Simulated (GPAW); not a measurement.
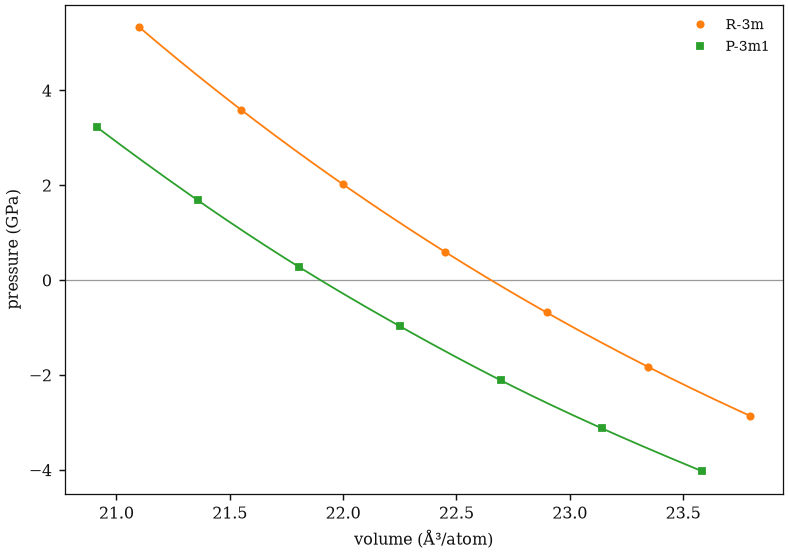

The picture above shows the pressure against volume, with one curve for each structure, for CaSi₂.

Calculation (GPAW 26.7.0): PAW DFT in plane waves, on a grid or in atomic orbitals, no spin polarisation; energies at scaled volumes of the given cell, shape and fractions fixed, counted from the fit's minimum, third-order Birch-Murnaghan fit. Level: PBE.

- occupations: Fermi–Dirac
- smearing width: 0.05 eV
- potentials: GPAW PAW data sets (gpaw data 1.2.1)
- wave cutoff: 600 eV

Settings that differ: R-3m: k mesh 8×8×8; P-3m1: k mesh 8×8×5.

Give the values behind the plot as a table.

R-3m:
| volume (Å³/atom) | pressure (GPa) |
| --- | --- |
| 21.10 | 5.33 |
| 21.55 | 3.59 |
| 22.00 | 2.02 |
| 22.45 | 0.60 |
| 22.90 | −0.68 |
| 23.35 | −1.83 |
| 23.80 | −2.86 |

P-3m1:
| volume (Å³/atom) | pressure (GPa) |
| --- | --- |
| 20.92 | 3.22 |
| 21.36 | 1.68 |
| 21.81 | 0.28 |
| 22.25 | −0.97 |
| 22.70 | −2.11 |
| 23.14 | −3.12 |
| 23.59 | −4.03 |

Caveats: the atomic fractions, and in a volume scan the shape, are frozen while scaling, which makes layered, chain and framework solids too stiff.

Run times: of two timed runs behind this (PBE equation of state; inputs of 3 atoms), the shorter took 2.9 min of wall time and the longer 9.3 min, on one thread of Arm Neoverse V2. The hosts were shared with other jobs, which can slow a run.
